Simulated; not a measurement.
Consider TiI4.

Space group C2/c. Spin-orbit coupling, left out here, splits and shifts the levels of such heavy elements, by tenths of an eV up to several eV.

```cif
data_structure
_symmetry_space_group_name_H-M 'P 1'
_symmetry_Int_Tables_number 1
_cell_length_a 13.2180
_cell_length_b 8.0750
_cell_length_c 6.8590
_cell_angle_alpha 90.000
_cell_angle_beta 90.650
_cell_angle_gamma 90.000
_cell_volume 732.05
loop_
_atom_site_label
_atom_site_type_symbol
_atom_site_fract_x
_atom_site_fract_y
_atom_site_fract_z
_atom_site_occupancy
Ti1 Ti 0.00000 0.33920 0.25000 1
Ti2 Ti 0.50000 0.83920 0.25000 1
Ti3 Ti 0.00000 0.66080 0.75000 1
Ti4 Ti 0.50000 0.16080 0.75000 1
I1 I 0.12599 0.13170 0.39770 1
I2 I 0.62599 0.63170 0.39770 1
I3 I 0.37401 0.63170 0.10230 1
I4 I 0.87401 0.13170 0.10230 1
I5 I 0.37401 0.36830 0.60230 1
I6 I 0.87401 0.86830 0.60230 1
I7 I 0.12599 0.86830 0.89770 1
I8 I 0.62599 0.36830 0.89770 1
I9 I 0.38341 0.11232 0.07558 1
I10 I 0.88341 0.61232 0.07558 1
I11 I 0.11659 0.61232 0.42442 1
I12 I 0.61659 0.11232 0.42442 1
I13 I 0.11659 0.38768 0.92442 1
I14 I 0.61659 0.88768 0.92442 1
I15 I 0.38341 0.88768 0.57558 1
I16 I 0.88341 0.38768 0.57558 1
```

The calculation used DFT PBEsol, scalar-relativistic, plane waves, PAW.

Which states lie at the band edges, or at the Fermi level if it is a metal?

Answer. It is gapped, with a Kohn–Sham gap of 0.88 eV on the k-point mesh.
- The top of the valence band: I 5p (95 %) by Löwdin projection on a minimal orbital set; in space I about 95 % and Ti little.
- The bottom of the conduction band: Ti 3d (80 %) and I 5p (20 %) by Löwdin projection on a minimal orbital set; in space Ti about 65 % and I about 35 %.

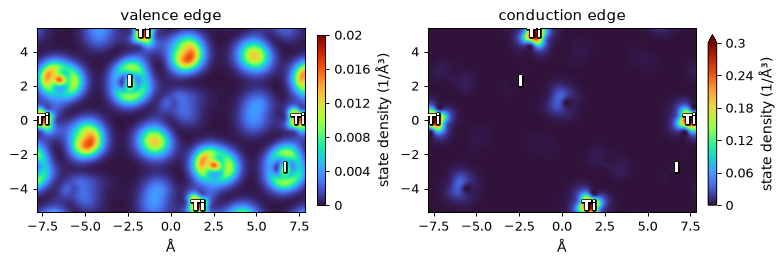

Computed densities of these states (windows −0.6 to 0.0 eV and +0.9 to +1.5 eV about the valence-band maximum) on the (111) plane of the conventional cell.

In a PAW calculation such maps are meaningful between the atoms, not at the nuclei.

Run time: 2.2 min on 2 threads of Arm Neoverse N1, on a shared host, peak memory 1.4 GiB.
